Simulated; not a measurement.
# Geometry relaxation, with input and output: C

System: C (Fmmm, 4 atoms in the cell).
Method: DFT PBE, scalar-relativistic, plane waves, PAW, PAW set soft_1, no spin polarisation.

The structure derives from a Materials Project entry. Figures and captions count atoms from 1; the log counts them from 0 in places.

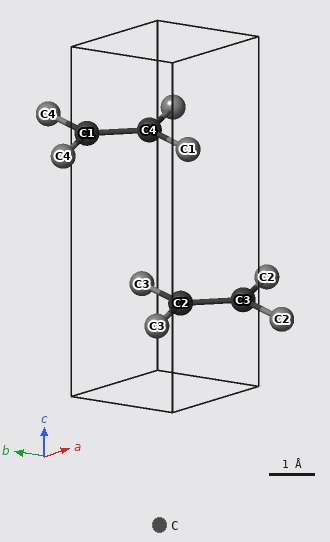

**Figure 1.** The structure as given in the input (ball-and-stick view of the cell of the calculation, seen at an oblique angle; neighbours outside the cell are drawn fainter; atoms are numbered from 1 in the order of the input). An atom can appear more than once, as a periodic image.

**Input**
```yaml
crystal:
  lattice:
    - [1.2332634608, -2.136010962, 0.0]
    - [1.2332634608, 2.136010962, 0.0]
    - [0.0, 0.0, 8.5847565167]
  atoms:
    - { symbol: C, position: [0.0833319014, 0.9166680986, 0.7499823228] }
    - { symbol: C, position: [0.5833319014, 0.4166680986, 0.2500176772] }
    - { symbol: C, position: [0.9166680986, 0.0833319014, 0.2500176772] }
    - { symbol: C, position: [0.4166680986, 0.5833319014, 0.7499823228] }
basis:
  ecutwfc: 420
kpoints:
  mp_grid: { grid: [21, 21, 6] }
hamiltonian:
  xc: pbe
  pseudopotentials: { kind: paw, paw: { folder: soft_1 } }
scf:
  occupations: { method: gaussian, width: 0.1 }
output:
  forces: true
  stress: true
  eigenvalues: true
relax:
  adjacent_minimum: "off"
  f_tol: 0.005
  max_steps: 80
  cell: { stress_tol: 0.05 }
```

Machine: 1 thread of Arm Neoverse V2, 24 GiB of memory available, shared host.

Launch command:
```bash
dft run input.yaml --threads 1 --pin off --max-ram 3072MiB --backend cpu --events-out ev --progress --plain --runs-dir out
```

**The program's output**
```
Engine: dft, aarch64-unknown-linux-gnu
Pseudopotentials: kind: paw
Pseudopotential: C, paw, valence charge 4, recommended cutoff 420 eV (normal), [file]
Functional definition: PBE
  parameter kappa = 0.804
  parameter beta = 0.06672455060314922
  exchange = pbe_x(kappa = kappa, mu = beta*pi^2/3)
  correlation = pbe_c(beta = beta)
Crystal: 4 atoms, lattice volume = 45.229 Å³
Basis set: ecut = 420 eV, 839 PW (Γ), exchange–correlation on 36×36×120 points (8 copies of the dense FFT grid, shifted against one another)
Bands: 12, of which v1, the nominal top of the filled ones, is band 8 counted from 1 (7 counted from 0)
Symmetry: 8 space group operations
Space group: Cmme (ITA 67), of the structure as read, at distance tolerance 3.6e-5 Å
k-points: 484 of 2646
Non-local potential: C, projectors of the file, l = 0: 2, l = 1: 2, l = 2: 1
PAW form: soft (Blöchl's): semilocal exchange-correlation on the pseudo side does not see the compensation charge
PAW one-centre angular grid: C, 110 points (default); XC on 64 Gauss nodes
Initial density: superposition of atomic densities (chi_scale 0.1, normalization cell)
Initial wavefunctions: pseudopotential atomic-orbital guess
Functional: x = pbe(κ = 0.804, μ = 0.2195149727645171), c = pbe(β = 0.06672455060314922)
SCF iter   1: F=—  HF=-1006.048541 eV  |F-HF|=—  |Δ(HF+E_count)|=         —  Δρ=1.13e-1  dr2=5.26e0  ethr=3.10e-3  ⟨swp⟩=5.7  Hψ=35293  notcnv=0
preconditioner: auto → LDOS  [metal: Δε(μ)=0.013 eV  Ē_g=16.276 eV  σ=0.100 eV  W_gap=0.07  n_scr=6 (ndim 8)  ℏωp=22.1 eV  f_vac=0.148  D(μ)=0.18/eV (n_scr^D=2)  β→1.0]
SCF iter   2: F=—  HF=-1004.175447 eV  |F-HF|=—  |Δ(HF+E_count)|=    1.87e0  Δρ=4.12e-2  dr2=8.57e-1  ethr=3.10e-3  ⟨swp⟩=3.7  Hψ=19213  notcnv=0
preconditioner: auto → none  [metal: Δε(μ)=0.002 eV  Ē_g=14.711 eV  σ=0.100 eV  W_gap=0.01  n_scr=6 (ndim 8)  ℏωp=22.1 eV  f_vac=0.275  D(μ)=0.13/eV (n_scr^D=0)  β→0.5]
SCF iter   3: F=—  HF=-1003.773881 eV  |F-HF|=—  |Δ(HF+E_count)|=   4.02e-1  Δρ=6.41e-3  dr2=6.09e-3  ethr=3.10e-3  ⟨swp⟩=2.9  Hψ=15706  notcnv=0
SCF iter   4: F=—  HF=-1003.774929 eV  |F-HF|=—  |Δ(HF+E_count)|=   1.05e-3  Δρ=5.39e-4  dr2=1.47e-4  ethr=3.81e-5  ⟨swp⟩=2.4  Hψ=9694  notcnv=0
SCF iter   5: F=—  HF=-1003.774890 eV  |F-HF|=—  |Δ(HF+E_count)|=   3.87e-5  Δρ=7.74e-5  dr2=3.88e-6  ethr=9.19e-7  ⟨swp⟩=2.3  Hψ=9425  notcnv=0
SCF iter   6: F=—  HF=-1003.774923 eV  |F-HF|=—  |Δ(HF+E_count)|=   3.32e-5  Δρ=3.15e-5  dr2=2.52e-6  ethr=2.42e-8  ⟨swp⟩=2.0  Hψ=9679  notcnv=0
SCF iter   7: F=-1003.774922 eV  HF=-1003.774922 eV  |F-HF|=2.15e-9  |Δ(HF+E_count)|=   7.03e-7  Δρ=7.68e-6  dr2=2.27e-8  ethr=6.25e-10  ⟨swp⟩=5.1  Hψ=34362  notcnv=0
SCF 1 converged in 7 iterations: F = -1003.774922 eV  dr2 = 2.27e-8
  greatest PAW one-centre occupation: 0.673 electrons in one spin orbital (limit 2), on the C atom at site 2 (counted from 0), in its partial waves of l = 0
relax step   1: F+E_penalty+E_count = -1003.77492227 eV  Δ(F+E_penalty+E_count) = +0.000e0 eV  max|allowed force component| = 1.580e-5 eV/Å  Δτ_max = 0.0000 Å  P = +0.006 GPa  Ω = 45.229 Å³  (7 SCF iters, dr2 threshold 1.00e-7 eV, accepted)
Crystal: 4 atoms, lattice volume = 45.263 Å³
Initial density: handed on by an earlier stage of this run
Initial wavefunctions: those handed on with the density
iter 1 solved again at ethr=4.97e-8 eV; its pass at ethr=3.10e-3 eV (dr2=7.96e-6 eV) is discarded
SCF iter   1: F=—  HF=-1003.774835 eV  |F-HF|=—  |Δ(HF+E_count)|=         —  Δρ=9.29e-5  dr2=5.70e-6  ethr=4.97e-8  ⟨swp⟩=2.6  Hψ=45098  notcnv=0
preconditioner: auto → LDOS  [metal: Δε(μ)=0.021 eV  Ē_g=15.294 eV  σ=0.100 eV  W_gap=0.11  n_scr=6 (ndim 8)  ℏωp=22.1 eV  f_vac=0.252  D(μ)=0.15/eV (n_scr^D=2)  β→1.0]
SCF iter   2: F=—  HF=-1003.774868 eV  |F-HF|=—  |Δ(HF+E_count)|=   3.27e-5  Δρ=4.88e-5  dr2=2.58e-6  ethr=3.56e-8  ⟨swp⟩=2.0  Hψ=9686  notcnv=0
SCF iter   3: F=—  HF=-1003.774868 eV  |F-HF|=—  |Δ(HF+E_count)|=   4.47e-8  Δρ=1.55e-5  dr2=4.88e-7  ethr=1.62e-8  ⟨swp⟩=2.6  Hψ=9301  notcnv=0
SCF iter   4: F=—  HF=-1003.774868 eV  |F-HF|=—  |Δ(HF+E_count)|=   2.76e-7  Δρ=2.89e-6  dr2=5.33e-9  ethr=3.05e-9  ⟨swp⟩=2.4  Hψ=8032  notcnv=0
SCF iter   5: F=—  HF=-1003.774868 eV  |F-HF|=—  |Δ(HF+E_count)|=  6.64e-10  Δρ=3.14e-7  dr2=4.83e-11  ethr=3.33e-11  ⟨swp⟩=2.5  Hψ=8834  notcnv=0
SCF iter   6: F=-1003.774868 eV  HF=-1003.774868 eV  |F-HF|=0.00e0  |Δ(HF+E_count)|=  3.07e-11  Δρ=3.38e-8  dr2=7.70e-13  ethr=1.00e-12  ⟨swp⟩=4.8  Hψ=19988  notcnv=0
SCF 2 converged in 6 iterations: F = -1003.774868 eV  dr2 = 7.70e-13
  greatest PAW one-centre occupation: 0.673 electrons in one spin orbital (limit 2), on the C atom at site 3 (counted from 0), in its partial waves of l = 0
relax step   2: F+E_penalty+E_count = -1003.77486753 eV  Δ(F+E_penalty+E_count) = +5.474e-5 eV  max|allowed force component| = 8.691e-6 eV/Å  Δτ_max = 0.0001 Å  P = +0.008 GPa  Ω = 45.263 Å³  energy of the carried Pulay correction = -6.136e-5 eV  (6 SCF iters, accepted)
Crystal: 4 atoms, lattice volume = 45.431 Å³
iter 1 solved again at ethr=1.30e-6 eV; its pass at ethr=3.10e-3 eV (dr2=2.09e-4 eV) is discarded
SCF iter   1: F=—  HF=-1003.774595 eV  |F-HF|=—  |Δ(HF+E_count)|=         —  Δρ=4.44e-4  dr2=1.46e-4  ethr=1.30e-6  ⟨swp⟩=2.6  Hψ=45129  notcnv=0
preconditioner: auto → LDOS  [metal: Δε(μ)=0.020 eV  Ē_g=15.283 eV  σ=0.100 eV  W_gap=0.11  n_scr=6 (ndim 8)  ℏωp=22.0 eV  f_vac=0.252  D(μ)=0.15/eV (n_scr^D=2)  β→1.0]
SCF iter   2: F=—  HF=-1003.774555 eV  |F-HF|=—  |Δ(HF+E_count)|=   3.99e-5  Δρ=2.23e-4  dr2=4.07e-5  ethr=9.11e-7  ⟨swp⟩=2.0  Hψ=9667  notcnv=0
SCF iter   3: F=—  HF=-1003.774576 eV  |F-HF|=—  |Δ(HF+E_count)|=   2.10e-5  Δρ=5.90e-5  dr2=7.22e-6  ethr=2.54e-7  ⟨swp⟩=2.2  Hψ=8887  notcnv=0
SCF iter   4: F=—  HF=-1003.774574 eV  |F-HF|=—  |Δ(HF+E_count)|=   1.59e-6  Δρ=1.20e-5  dr2=3.44e-8  ethr=4.51e-8  ⟨swp⟩=2.0  Hψ=7771  notcnv=0
SCF iter   5: F=—  HF=-1003.774574 eV  |F-HF|=—  |Δ(HF+E_count)|=   5.51e-8  Δρ=1.57e-6  dr2=5.91e-10  ethr=2.15e-10  ⟨swp⟩=2.2  Hψ=8957  notcnv=0
SCF iter   6: F=-1003.774574 eV  HF=-1003.774574 eV  |F-HF|=6.25e-12  |Δ(HF+E_count)|=  6.12e-10  Δρ=1.69e-7  dr2=6.42e-12  ethr=1.00e-12  ⟨swp⟩=5.1  Hψ=22659  notcnv=0
the search or the solves at the SCF's close seem to have found levels that the self-consistency loop had missed (the run counts 1). By its estimate they hold under 1e-12 electrons; where the run keeps them, the occupations were computed again with them
SCF 3 converged in 6 iterations: F = -1003.774574 eV  dr2 = 6.42e-12
relax step   3: F+E_penalty+E_count = -1003.77457418 eV  Δ(F+E_penalty+E_count) = +2.933e-4 eV  max|allowed force component| = 2.151e-5 eV/Å  Δτ_max = 0.0005 Å  P = -0.000 GPa  Ω = 45.431 Å³  energy of the carried Pulay correction = -3.684e-4 eV  (6 SCF iters, accepted)
Initial wavefunctions: pseudopotential atomic-orbital guess (no wavefunctions were taken with the density)
iter 1 solved again at ethr=5.99e-8 eV; its pass at ethr=3.10e-3 eV (dr2=9.58e-6 eV) is discarded
SCF iter   1: F=—  HF=-1003.774931 eV  |F-HF|=—  |Δ(HF+E_count)|=         —  Δρ=2.19e-5  dr2=2.40e-8  ethr=5.99e-8  ⟨swp⟩=3.5  Hψ=52806  notcnv=0
preconditioner: auto → LDOS  [metal: Δε(μ)=0.000 eV  Ē_g=15.290 eV  σ=0.100 eV  W_gap=0.00  n_scr=6 (ndim 8)  ℏωp=22.0 eV  f_vac=0.252  D(μ)=0.15/eV (n_scr^D=2)  β→1.0]
SCF iter   2: F=—  HF=-1003.774967 eV  |F-HF|=—  |Δ(HF+E_count)|=   3.61e-5  Δρ=2.36e-6  dr2=1.90e-9  ethr=1.50e-10  ⟨swp⟩=3.0  Hψ=11169  notcnv=0
SCF iter   3: F=—  HF=-1003.774967 eV  |F-HF|=—  |Δ(HF+E_count)|=   1.26e-8  Δρ=5.41e-7  dr2=1.30e-10  ethr=1.19e-11  ⟨swp⟩=2.0  Hψ=9675  notcnv=0
SCF iter   4: F=-1003.774967 eV  HF=-1003.774967 eV  |F-HF|=1.36e-12  |Δ(HF+E_count)|=  3.30e-10  Δρ=9.15e-8  dr2=8.58e-12  ethr=1.00e-12  ⟨swp⟩=5.8  Hψ=25687  notcnv=0
SCF 4 converged in 4 iterations: F = -1003.774967 eV  dr2 = 8.58e-12
relax step   4: F+E_penalty+E_count = -1003.77496666 eV  Δ(F+E_penalty+E_count) = -3.925e-4 eV  max|allowed force component| = 2.402e-5 eV/Å  Δτ_max = 0.0000 Å  P = +0.014 GPa  Ω = 45.431 Å³  stress off target by 2.54e-2 GPa  SCF on the basis re-selected at this cell (its energy is not comparable with the rows above)  (4 SCF iters)
```

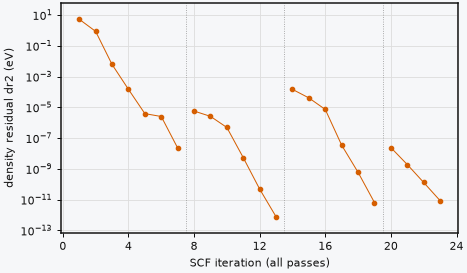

**Figure 2.** Convergence of the self-consistent field: density residual dr2 against the SCF iteration. The dotted lines part the SCF passes of the relaxation: geometry steps, rejected trials and re-solves on a re-selected basis. The passes take 7, 6, 6 and 4 iterations.

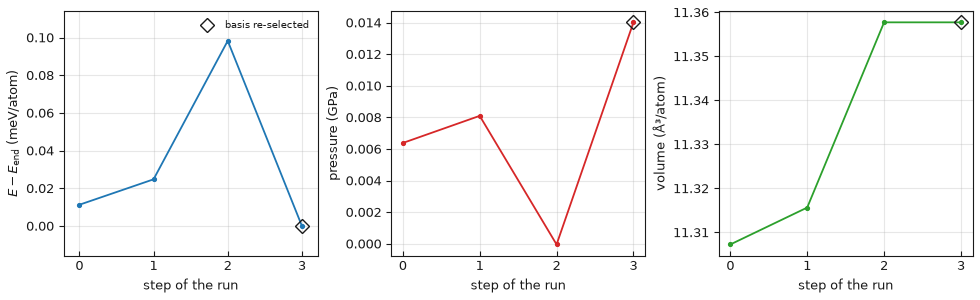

**Figure 3.** Progress of the relaxation, step by step (the first geometry is step 0 here and step 1 in the log). The atoms keep their places relative to the cell (all moves are under 0.005 Å). The volume changes by +0.4 %, with a = b stay at 2.466 Å, c 8.585 → 8.623 Å (+0.4 %). The space group, which depends on the tolerance, stays Fmmm (No. 69). The energy rises by 0.1 meV per atom in 2 geometry steps. The pressure goes from 0.01 to 0.01 GPa. A last SCF at the same geometry on a re-selected plane-wave basis shifts the energy by −0.1 meV per atom.

```
basis re-selected at this cell: Δ(F+E_penalty+E_count) = -3.925e-4 eV, ΔP = +0.014 GPa vs the last step (what re-selecting the basis moved, of the pressure what is left beyond the Pulay correction that the steps carried, after the strain that the cell walked since its last selection, with what the two solves' SCF thresholds leave and, on support functions, any second-order correction that the steps lacked; it is no measure of the basis error at this ecutwfc). This SCF's stress stands 2.54e-2 GPa from its target on what of the cell is left free (relax.cell.stress_tol is 5.00e-2 GPa) and its largest allowed force component is 2.40e-5 eV/Å (relax.f_tol is 5.00e-3 eV/Å): within both
SCF converged after 4 iterations
Free energy (F): -1003.774967 eV
Harris-Foulkes:  -1003.774967 eV  (|F-HF|=1.36e-12)
Internal energy: -1003.774213 eV  (E = F + TS)
E sigma→0 (E₀):  -1003.774590 eV
Entropy (-TS):   -0.000754 eV (-0.188 meV/atom)
Fermi energy:    4.519400 eV
--- Per-component energies (eV) ---
  E_band       = -74.035114
  E_kinetic    = 353.710673
  E_local      = -896.305588  (includes V_loc(G=0)·N_el)
  E_nonlocal   = 93.707801
  E_hartree    = 318.648168
  E_xc         = -187.695679
  E_vxc        = -231.102879  (∫ρ·V_xc dr)
  E_paw        = -400.373800  (= ΣΔE_a)
  E_vpaw       = -31.341482  (= ΣTr[D̂ρ^β])
  E_aug_tail   = 0.000066  (compensation charges beyond the density's cutoff)
  E_ewald      = -285.465853
  E_smearing   = -0.000754  (= −TS)
  E_closure    = -0.000000  (closes the sum)
  Σ components = -1003.774967   (vs F -1003.774967, Δ=0.00e0)
--- Forces (eV/Å), atoms counted from 1 ---
  atom   1  C      0.00000000    -0.00002402    -0.00000732
  atom   2  C      0.00000000    -0.00002402     0.00000732
  atom   3  C     -0.00000000     0.00002402     0.00000732
  atom   4  C     -0.00000000     0.00002402    -0.00000732
  max |Σ_I F_I| component: 2.22e-16 eV/Å
--- Stress (GPa, compression-positive) ---
        0.008311      -0.000000       0.000000
       -0.000000       0.008290      -0.000000
        0.000000      -0.000000       0.025444
  P = ⅓ Tr σ = 0.0140 GPa (0.140 kbar)
--- Band table (eV; the first three rows and the last of 484) ---
  k-point 0: bands = ["-15.0163", "-14.9844", "-3.3167", "-2.8698", "1.4763", "1.4773", "1.4779", "1.4782", "7.5743", "10.7740", "12.8418", "12.8451"]
  k-point 1: bands = ["-15.0142", "-14.9865", "-3.2889", "-2.9022", "1.4764", "1.4773", "1.4779", "1.4779", "7.7198", "10.3885", "12.8424", "12.8453"]
  k-point 2: bands = ["-15.0084", "-14.9925", "-3.2117", "-2.9887", "1.4765", "1.4772", "1.4774", "1.4775", "8.1410", "9.5971", "12.8436", "12.8457"]
  k-point 483: bands = ["-9.9705", "-9.9705", "-8.4956", "-8.4956", "-1.8982", "-1.8982", "2.0722", "2.0724", "6.3058", "6.3061", "11.8931", "11.8932"]
--- Relaxed structure (3 steps of the walk, 3 accepted, 1 SCFs on fresh bases) ---
  F+E_penalty+E_count = -1003.77496666 eV   max|allowed force component| = 2.402e-5 eV/Å   (the final SCF, on the basis selected at the relaxed cell)
  cell:  # Å, volume = 45.4309 Å³
    - [1.233245863544252, -2.135984423255196, 0.0]
    - [1.233245863544252, 2.135984423255196, 0.0]
    - [0.0, 0.0, 8.623300134559134]
  atoms:
    - { symbol: C, position: [0.08333190708745941, 0.9166680929125405, 0.7500222426960771] }
    - { symbol: C, position: [0.5833319070874594, 0.4166680929125405, 0.249977757303923] }
    - { symbol: C, position: [0.9166680929125405, 0.08333190708745941, 0.249977757303923] }
    - { symbol: C, position: [0.4166680929125405, 0.5833319070874594, 0.7500222426960771] }
```

**Trajectory as extended XYZ (Å, eV, eV/Å), 4 frames, from step=1 to step=4**
```
4
Lattice="1.2333 -2.1360 0.0000 1.2333 2.1360 0.0000 0.0000 0.0000 8.5848" Properties=species:S:1:pos:R:3:forces:R:3 step=1 energy=-1003.77492 pressure_GPa=0.01
C     1.2333    1.7800    6.4384    0.0000   0.0000   0.0000
C     1.2333   -0.3560    2.1463    0.0000   0.0000   0.0000
C     1.2333   -1.7800    2.1463    0.0000   0.0000   0.0000
C     1.2333    0.3560    6.4384    0.0000   0.0000   0.0000
4
Lattice="1.2333 -2.1360 0.0000 1.2333 2.1360 0.0000 0.0000 0.0000 8.5912" Properties=species:S:1:pos:R:3:forces:R:3 step=2 energy=-1003.77487 pressure_GPa=0.01
C     1.2333    1.7800    6.4431    0.0000   0.0000   0.0000
C     1.2333   -0.3560    2.1481    0.0000   0.0000   0.0000
C     1.2333   -1.7800    2.1481    0.0000   0.0000   0.0000
C     1.2333    0.3560    6.4431    0.0000   0.0000   0.0000
4
Lattice="1.2332 -2.1360 0.0000 1.2332 2.1360 0.0000 0.0000 0.0000 8.6233" Properties=species:S:1:pos:R:3:forces:R:3 step=3 energy=-1003.77457 pressure_GPa=-0.00
C     1.2332    1.7800    6.4677    0.0000   0.0000   0.0000
C     1.2332   -0.3560    2.1556    0.0000   0.0000   0.0000
C     1.2332   -1.7800    2.1556    0.0000   0.0000   0.0000
C     1.2332    0.3560    6.4677    0.0000   0.0000   0.0000
4
Lattice="1.2332 -2.1360 0.0000 1.2332 2.1360 0.0000 0.0000 0.0000 8.6233" Properties=species:S:1:pos:R:3:forces:R:3 step=4 energy=-1003.77497 pressure_GPa=0.01
C     1.2332    1.7800    6.4677    0.0000   0.0000   0.0000
C     1.2332   -0.3560    2.1556    0.0000   0.0000   0.0000
C     1.2332   -1.7800    2.1556    0.0000   0.0000   0.0000
C     1.2332    0.3560    6.4677    0.0000   0.0000   0.0000
```

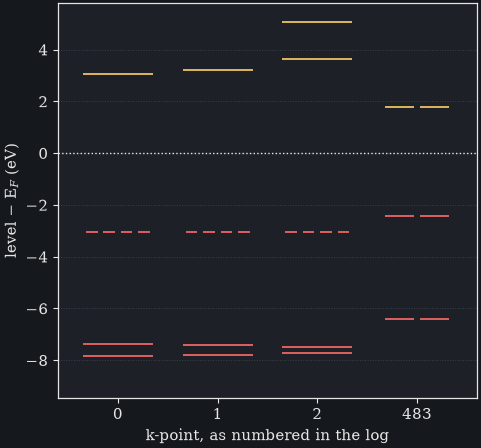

**Figure 4.** Kohn–Sham levels near the Fermi level (dotted) at the few k-points that the log prints; levels within 0.02 eV of each other stand side by side. The system is metallic on the full mesh.

**Key numbers**

| quantity | value |
| --- | --- |
| outcome | converged |
| space group (tolerance 0.01 Å) | Fmmm (69) |
| electrons treated | 16 |
| free energy | −1003.7750 eV |
| Fermi energy | 4.519 eV |
| gap on the k-point mesh | none (metallic) |
| pressure | 0.01 GPa |
| final volume | 45.43 Å³ |
| largest force (length of the vector) at the end | under 0.001 eV/Å |
| final cell | a = 2.466 Å, b = 2.466 Å, c = 8.623 Å, α = 90.00°, β = 90.00°, γ = 120.00° |
| wall time | 55 s |
| peak memory | 0.51 GiB |
